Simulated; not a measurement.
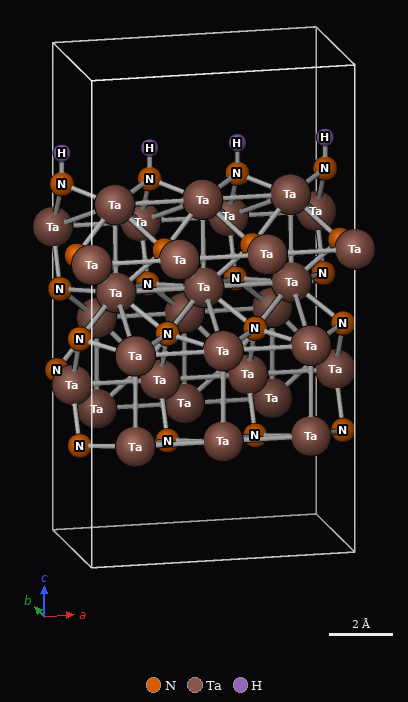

Fig. 1: The structure as given in the input (ball-and-stick view of the 3 × 1 repeat of the cell, with the vacuum cut short, seen slightly off an axis). An atom can appear more than once, as a periodic image.

## Geometry relaxation, with input and output: Ta$_{6}$HN$_{6}$ (part 1 of 3)

System: Ta$_{6}$HN$_{6}$ (slab, 13 atoms in the cell).
Method: DFT PBEsol, scalar-relativistic, plane waves, PAW, no spin polarisation.

The structure derives from an entry of the Crystallography Open Database. The input holds or restrains some coordinates. It belongs to a series of runs on one base structure; here: H put at a top N site.

Input file
```yaml
crystal:
  lattice:
    - [2.8959972706, 0.0, 0.0]
    - [0.0, 5.1789208721, 0.0]
    - [0.0, 0.0, 27.013674995]
  atoms:
    - { symbol: "N", position: [0.0, 0.3033145292, 0.3146554477] }
    - { symbol: Ta, position: [0.5, 0.0, 0.3246234842] }
    - { symbol: Ta, position: [0.0, 0.5, 0.3799667753] }
    - { symbol: "N", position: [0.0, 0.8933709415, 0.3799667753] }
    - { symbol: Ta, position: [0.5, 0.0, 0.4353100664] }
    - { symbol: "N", position: [0.0, 0.3033145292, 0.445278103] }
    - { symbol: "N", position: [0.0, 0.8120351398, 0.4828190274] }
    - { symbol: Ta, position: [0.5, 0.5007561724, 0.4895877817] }
    - { symbol: Ta, position: [0.0, -0.0044633562, 0.5501881246] }
    - { symbol: "N", position: [0.0, 0.3848858409, 0.5436479008] }
    - { symbol: Ta, position: [0.5, 0.5315047172, 0.5954531779] }
    - { symbol: "N", position: [0.0, 0.7657687273, 0.6131506824] }
    - { symbol: H, position: [0.0, 0.7657687273, 0.6509093361] }
basis:
  ecutwfc: 420
kpoints:
  mp_grid: { grid: [10, 6, 1] }
hamiltonian:
  xc: pbesol
scf:
  occupations: { method: gaussian, width: 0.1 }
output:
  forces: true
  eigenvalues: true
  write_density: true
  write_potential: true
  elf: true
  volumetric_format: npy
relax:
  adjacent_minimum: "off"
  f_tol: 0.03
  max_steps: 70
  constraints: [{ sites: [0, 1, 2, 3, 4, 5] }]
efield:
  axis: 3
  dipole_correction: true
  ramp_width: 0.04
```

Launched with:
```bash
dft run input.yaml --threads 2 --pin off --max-ram 5120MiB --backend cpu --events-out ev --progress --plain --runs-dir out
```

Output
```
Engine: dft, x86_64-unknown-linux-gnu
Pseudopotentials: kind: paw
Pseudopotential: N, paw, valence charge 5, recommended cutoff 420 eV (normal), N.paw
Pseudopotential: Ta, paw, valence charge 13, recommended cutoff 420 eV (normal), Ta.paw
Pseudopotential: H, paw, valence charge 1, recommended cutoff 420 eV (normal), H.paw
Functional definition: PBEsol
  exchange = pbesol_x
  correlation = pbesol_c
Crystal: 13 atoms, lattice volume = 405.155 Å³
Basis set: ecut = 420 eV, 7851 PW (Γ), exchange–correlation on 40×72×384 points (8 copies of the dense FFT grid, shifted against one another)
Bands: 68, of which v1, the nominal top of the filled ones, is band 55 counted from 1 (54 counted from 0)
Symmetry: 2 space group operations
Space group: Pm (ITA 6), of the structure as read, at distance tolerance 7.4e-5 Å
k-points: 24 of 60 (time reversal used)
Non-local potential: N, projectors of the file, l = 0: 2, l = 1: 2, l = 2: 1
Non-local potential: Ta, projectors of the file, l = 0: 3, l = 1: 2, l = 2: 2, l = 3: 1
Non-local potential: H, projectors of the file, l = 0: 2, l = 1: 1
PAW form: soft (Blöchl's): semilocal exchange-correlation on the pseudo side does not see the compensation charge
PAW frozen core: N, regenerated for the run's functional, and the local potential with it (the file was generated under x = pbe(κ = 0.804, μ = 0.2195149727645171), c = pbe(β = 0.06672455060314922))
PAW frozen core: Ta, regenerated for the run's functional, and the local potential with it (the file was generated under x = pbe(κ = 0.804, μ = 0.2195149727645171), c = pbe(β = 0.06672455060314922))
PAW one-centre angular grid: N, 110 points (default); XC on 64 Gauss nodes
PAW one-centre angular grid: Ta, 590 points (default); XC on 64 Gauss nodes
PAW one-centre angular grid: H, 110 points (default); XC on 64 Gauss nodes
Initial density: superposition of atomic densities (neutral atoms: chi_scale 0, normalization atom), corrected by the library's trained network
Initial wavefunctions: pseudopotential atomic-orbital guess
Functional: x = pbesol(κ = 0.804, μ = 0.12345679012345678), c = pbesol(β = 0.046)
SCF iter   1: F=—  HF=-61134.157351 eV  |F-HF|=—  |Δ(HF+E_count)|=         —  Δρ=1.18e-2  dr2=8.10e0  ethr=1.77e-3  p=0.069 e·Å  D=3.07e-2 V/Å  ΔV_dip=-0.83 eV  dr2_dipole=3.24e0  V_vac-E_F(+/−)=4.05/4.88 eV  ⟨swp⟩=9.8  Hψ=8849  notcnv=0  defer=2
efield: sawtooth ramp at fractional position 0.9628 (placed from the atoms, in the widest stretch of the axis that holds none; the zero of the levels goes with the place), width 0.0400; the density the first Hamiltonian is built on has a dipole p = 0.069 e·Å; the dipole correction subtracts the counter field D = 3.07e-2 V/Å, which shifts the + side's vacuum level by -0.83 eV against the − side's; the planar-averaged density in the ramp window peaks in size at 8.3e-6 e/Å³
preconditioner: auto → LDOS  [metal: Δε(μ)=0.013 eV  Ē_g=8.859 eV  σ=0.100 eV  W_gap=0.07  n_scr=54 (ndim 8)  ℏωp=14.4 eV  f_vac=0.585  D(μ)=7.39/eV (n_scr^D=36)  β→1.0]
SCF iter   2: F=—  HF=-61133.931503 eV  |F-HF|=—  |Δ(HF+E_count)|=   2.26e-1  Δρ=6.65e-3  dr2=6.05e-1  ethr=1.77e-3  p=0.109 e·Å  D=4.88e-2 V/Å  ΔV_dip=-1.32 eV  dr2_dipole=1.04e-1  V_vac-E_F(+/−)=3.33/4.65 eV  ⟨swp⟩=2.7  Hψ=2528  notcnv=0  defer=147
SCF iter   3: F=—  HF=-61133.896467 eV  |F-HF|=—  |Δ(HF+E_count)|=   3.50e-2  Δρ=1.86e-3  dr2=3.23e-2  ethr=5.55e-4  p=0.130 e·Å  D=5.80e-2 V/Å  ΔV_dip=-1.57 eV  dr2_dipole=4.13e-3  V_vac-E_F(+/−)=3.14/4.71 eV  ⟨swp⟩=2.0  Hψ=2111  notcnv=0  defer=148
SCF iter   4: F=—  HF=-61133.895769 eV  |F-HF|=—  |Δ(HF+E_count)|=   6.98e-4  Δρ=7.18e-4  dr2=8.58e-3  ethr=2.96e-5  p=0.135 e·Å  D=6.05e-2 V/Å  ΔV_dip=-1.63 eV  dr2_dipole=1.38e-3  V_vac-E_F(+/−)=3.04/4.67 eV  ⟨swp⟩=2.0  Hψ=2138  notcnv=0  defer=148
SCF iter   5: F=—  HF=-61133.896165 eV  |F-HF|=—  |Δ(HF+E_count)|=   3.96e-4  Δρ=3.72e-4  dr2=1.47e-3  ethr=7.87e-6  p=0.138 e·Å  D=6.15e-2 V/Å  ΔV_dip=-1.66 eV  dr2_dipole=3.25e-4  V_vac-E_F(+/−)=3.01/4.67 eV  ⟨swp⟩=1.4  Hψ=1644  notcnv=0  defer=148
SCF iter   6: F=—  HF=-61133.896252 eV  |F-HF|=—  |Δ(HF+E_count)|=   8.72e-5  Δρ=1.84e-4  dr2=2.69e-4  ethr=1.35e-6  p=0.139 e·Å  D=6.20e-2 V/Å  ΔV_dip=-1.67 eV  dr2_dipole=8.51e-5  V_vac-E_F(+/−)=2.99/4.67 eV  ⟨swp⟩=2.0  Hψ=2123  notcnv=0  defer=148
SCF iter   7: F=—  HF=-61133.896316 eV  |F-HF|=—  |Δ(HF+E_count)|=   6.35e-5  Δρ=8.68e-5  dr2=2.44e-5  ethr=2.47e-7  p=0.139 e·Å  D=6.20e-2 V/Å  ΔV_dip=-1.67 eV  dr2_dipole=3.27e-7  V_vac-E_F(+/−)=2.99/4.67 eV  ⟨swp⟩=1.8  Hψ=1903  notcnv=0  defer=148
SCF iter   8: F=-61133.896332 eV  HF=-61133.896328 eV  |F-HF|=3.96e-6  |Δ(HF+E_count)|=   1.22e-5  Δρ=3.72e-5  dr2=3.41e-6  ethr=2.06e-8  p=0.139 e·Å  D=6.20e-2 V/Å  ΔV_dip=-1.67 eV  dr2_dipole=7.25e-8  V_vac-E_F(+/−)=3.00/4.67 eV  ⟨swp⟩=28.3  Hψ=19761  notcnv=0
SCF 1 converged in 8 iterations: F = -61133.896332 eV  dr2 = 3.41e-6
  Residual-converged pass: ⟨swp⟩=1.1  Hψ=1730  notcnv=0  max |occ|·‖R‖ = 7.0e-9 eV (tolerance 1.0e-8 eV)  dr2=3.41e-6  dr2_onsite=2.46e-8  max |Δocc| = 2.5e-10
  greatest PAW one-centre occupation: 1.000 electrons in one spin orbital (limit 2), on the Ta atom at site 2 (counted from 0), in its partial waves of l = 0
relax step   1: F+E_penalty+E_count = -61133.89633182 eV  Δ(F+E_penalty+E_count) = +0.000e0 eV  max|allowed force component| = 4.073e0 eV/Å  Δτ_max = 0.0000 Å  (8 SCF iters, dr2 threshold 2.25e-5 eV, accepted)
Initial density: handed on by an earlier stage of this run
Initial wavefunctions: those handed on with the density
iter 1 solved again at ethr=2.16e-3 eV; its pass at ethr=3.10e-3 eV (dr2=2.36e0 eV) is discarded
SCF iter   1: F=—  HF=-61134.519712 eV  |F-HF|=—  |Δ(HF+E_count)|=         —  Δρ=9.51e-3  dr2=2.38e0  ethr=2.16e-3  p=0.139 e·Å  D=6.20e-2 V/Å  ΔV_dip=-1.67 eV  dr2_dipole=1.06e0  V_vac-E_F(+/−)=3.06/4.73 eV  ⟨swp⟩=1.0  Hψ=6123  notcnv=0  defer=82
efield: sawtooth ramp at fractional position 0.9628 (handed on by an earlier solve), width 0.0400; the density the first Hamiltonian is built on has a dipole p = 0.139 e·Å; the dipole correction subtracts the counter field D = 6.20e-2 V/Å, which shifts the + side's vacuum level by -1.67 eV against the − side's; the planar-averaged density in the ramp window peaks in size at 2.8e-6 e/Å³
preconditioner: auto → LDOS  [metal: Δε(μ)=0.009 eV  Ē_g=8.804 eV  σ=0.100 eV  W_gap=0.05  n_scr=54 (ndim 8)  ℏωp=14.4 eV  f_vac=0.581  D(μ)=8.76/eV (n_scr^D=42)  β→1.0]
SCF iter   2: F=—  HF=-61134.452666 eV  |F-HF|=—  |Δ(HF+E_count)|=   6.70e-2  Δρ=3.76e-3  dr2=6.16e-2  ethr=2.16e-3  p=0.125 e·Å  D=5.57e-2 V/Å  ΔV_dip=-1.50 eV  dr2_dipole=9.33e-4  V_vac-E_F(+/−)=3.20/4.70 eV  ⟨swp⟩=2.2  Hψ=2406  notcnv=0  defer=83
SCF iter   3: F=—  HF=-61134.445705 eV  |F-HF|=—  |Δ(HF+E_count)|=   6.96e-3  Δρ=1.38e-3  dr2=1.89e-2  ethr=5.65e-5  p=0.134 e·Å  D=5.99e-2 V/Å  ΔV_dip=-1.62 eV  dr2_dipole=4.95e-3  V_vac-E_F(+/−)=3.08/4.70 eV  ⟨swp⟩=2.4  Hψ=2773  notcnv=0  defer=135
SCF iter   4: F=—  HF=-61134.444079 eV  |F-HF|=—  |Δ(HF+E_count)|=   1.63e-3  Δρ=5.81e-4  dr2=4.17e-3  ethr=1.73e-5  p=0.134 e·Å  D=6.01e-2 V/Å  ΔV_dip=-1.62 eV  dr2_dipole=1.42e-3  V_vac-E_F(+/−)=3.07/4.70 eV  ⟨swp⟩=2.0  Hψ=2403  notcnv=0  defer=131
SCF iter   5: F=—  HF=-61134.443988 eV  |F-HF|=—  |Δ(HF+E_count)|=   9.14e-5  Δρ=2.49e-4  dr2=5.11e-4  ethr=3.82e-6  p=0.135 e·Å  D=6.03e-2 V/Å  ΔV_dip=-1.63 eV  dr2_dipole=1.29e-4  V_vac-E_F(+/−)=3.07/4.70 eV  ⟨swp⟩=2.0  Hψ=1992  notcnv=0  defer=131
SCF iter   6: F=—  HF=-61134.444031 eV  |F-HF|=—  |Δ(HF+E_count)|=   4.31e-5  Δρ=1.44e-4  dr2=1.18e-4  ethr=4.69e-7  p=0.136 e·Å  D=6.06e-2 V/Å  ΔV_dip=-1.64 eV  dr2_dipole=2.27e-5  V_vac-E_F(+/−)=3.06/4.70 eV  ⟨swp⟩=2.0  Hψ=2139  notcnv=0  defer=131
SCF iter   7: F=-61134.444054 eV  HF=-61134.444051 eV  |F-HF|=2.88e-6  |Δ(HF+E_count)|=   2.06e-5  Δρ=7.46e-5  dr2=1.83e-5  ethr=9.17e-8  p=0.136 e·Å  D=6.08e-2 V/Å  ΔV_dip=-1.64 eV  dr2_dipole=1.12e-6  V_vac-E_F(+/−)=3.06/4.70 eV  ⟨swp⟩=24.2  Hψ=18988  notcnv=0
SCF 2 converged in 7 iterations: F = -61134.444054 eV  dr2 = 1.83e-5
[... from here on the iterations of each SCF are left out, up to the last one ...]
relax step   2: F+E_penalty+E_count = -61134.44405413 eV  Δ(F+E_penalty+E_count) = -5.477e-1 eV  max|allowed force component| = 1.196e0 eV/Å  Δτ_max = 0.1935 Å  (7 SCF iters, dr2 threshold 1.00e-4 eV, accepted)
efield: sawtooth ramp at fractional position 0.9628 (handed on by an earlier solve), width 0.0400; the density the first Hamiltonian is built on has a dipole p = 0.136 e·Å; the dipole correction subtracts the counter field D = 6.08e-2 V/Å, which shifts the + side's vacuum level by -1.64 eV against the − side's; the planar-averaged density in the ramp window peaks in size at 2.6e-6 e/Å³
eigensolver tolerance schedule calibrated: the retry pair's looser diagonalisation under-reported the residual by θ = 0.08 (0.12/decade); ethr = c·dr2/N_el runs at the constant in force after the calibration composes with the one it found (an armed cap, an earlier calibration), c = 7.0e-2
preconditioner: auto → LDOS  [metal: Δε(μ)=0.002 eV  Ē_g=8.775 eV  σ=0.100 eV  W_gap=0.01  n_scr=54 (ndim 8)  ℏωp=14.4 eV  f_vac=0.582  D(μ)=9.45/eV (n_scr^D=46)  β→1.0]
SCF 3 converged in 6 iterations: F = -61134.585083 eV  dr2 = 8.78e-6
relax step   3: F+E_penalty+E_count = -61134.58508270 eV  Δ(F+E_penalty+E_count) = -1.410e-1 eV  max|allowed force component| = 1.599e0 eV/Å  Δτ_max = 0.1949 Å  (6 SCF iters, dr2 threshold 8.95e-5 eV, accepted)
efield: sawtooth ramp at fractional position 0.9628 (handed on by an earlier solve), width 0.0400; the density the first Hamiltonian is built on has a dipole p = 0.131 e·Å; the dipole correction subtracts the counter field D = 5.87e-2 V/Å, which shifts the + side's vacuum level by -1.58 eV against the − side's; the planar-averaged density in the ramp window peaks in size at 3.5e-6 e/Å³
preconditioner: auto → LDOS  [metal: Δε(μ)=0.020 eV  Ē_g=8.772 eV  σ=0.100 eV  W_gap=0.11  n_scr=54 (ndim 8)  ℏωp=14.4 eV  f_vac=0.582  D(μ)=9.53/eV (n_scr^D=46)  β→1.0]
SCF 4 converged in 5 iterations: F = -61134.662219 eV  dr2 = 5.28e-5
relax step   4: F+E_penalty+E_count = -61134.66221852 eV  Δ(F+E_penalty+E_count) = -7.714e-2 eV  max|allowed force component| = 1.365e0 eV/Å  Δτ_max = 0.1929 Å  (5 SCF iters, dr2 threshold 1.00e-4 eV, accepted)
efield: sawtooth ramp at fractional position 0.9628 (handed on by an earlier solve), width 0.0400; the density the first Hamiltonian is built on has a dipole p = 0.119 e·Å; the dipole correction subtracts the counter field D = 5.32e-2 V/Å, which shifts the + side's vacuum level by -1.44 eV against the − side's; the planar-averaged density in the ramp window peaks in size at 4.0e-6 e/Å³
preconditioner: auto → LDOS  [metal: Δε(μ)=0.046 eV  Ē_g=8.852 eV  σ=0.100 eV  W_gap=0.25  n_scr=54 (ndim 8)  ℏωp=14.4 eV  f_vac=0.583  D(μ)=6.45/eV (n_scr^D=36)  β→1.0]
SCF 5 converged in 6 iterations: F = -61134.712596 eV  dr2 = 1.64e-5
relax step   5: F+E_penalty+E_count = -61134.71259582 eV  Δ(F+E_penalty+E_count) = -5.038e-2 eV  max|allowed force component| = 1.633e0 eV/Å  Δτ_max = 0.2000 Å  (6 SCF iters, dr2 threshold 1.00e-4 eV, accepted)
efield: sawtooth ramp at fractional position 0.9628 (handed on by an earlier solve), width 0.0400; the density the first Hamiltonian is built on has a dipole p = 0.098 e·Å; the dipole correction subtracts the counter field D = 4.39e-2 V/Å, which shifts the + side's vacuum level by -1.19 eV against the − side's; the planar-averaged density in the ramp window peaks in size at 3.4e-6 e/Å³
preconditioner: auto → LDOS  [metal: Δε(μ)=0.043 eV  Ē_g=8.815 eV  σ=0.100 eV  W_gap=0.23  n_scr=54 (ndim 8)  ℏωp=14.4 eV  f_vac=0.584  D(μ)=7.01/eV (n_scr^D=36)  β→1.0]
SCF 6 converged in 5 iterations: F = -61134.766213 eV  dr2 = 9.73e-6
relax step   6: F+E_penalty+E_count = -61134.76621344 eV  Δ(F+E_penalty+E_count) = -5.362e-2 eV  max|allowed force component| = 1.682e-1 eV/Å  Δτ_max = 0.0724 Å  (5 SCF iters, dr2 threshold 1.00e-4 eV, accepted)
efield: sawtooth ramp at fractional position 0.9628 (handed on by an earlier solve), width 0.0400; the density the first Hamiltonian is built on has a dipole p = 0.101 e·Å; the dipole correction subtracts the counter field D = 4.49e-2 V/Å, which shifts the + side's vacuum level by -1.21 eV against the − side's; the planar-averaged density in the ramp window peaks in size at 3.0e-6 e/Å³
preconditioner: auto → LDOS  [metal: Δε(μ)=0.040 eV  Ē_g=8.817 eV  σ=0.100 eV  W_gap=0.22  n_scr=54 (ndim 8)  ℏωp=14.4 eV  f_vac=0.583  D(μ)=7.27/eV (n_scr^D=36)  β→1.0]
SCF 7 converged in 5 iterations: F = -61134.769295 eV  dr2 = 1.45e-6
```

Cost: the PBEsol relaxation behind this (13 atoms in its input) took 3 min of wall time on 2 threads of Intel Xeon 6975P-C (Granite Rapids), with a peak memory of 0.97 GiB. The host was shared, so the time is rough. The program was a development build.
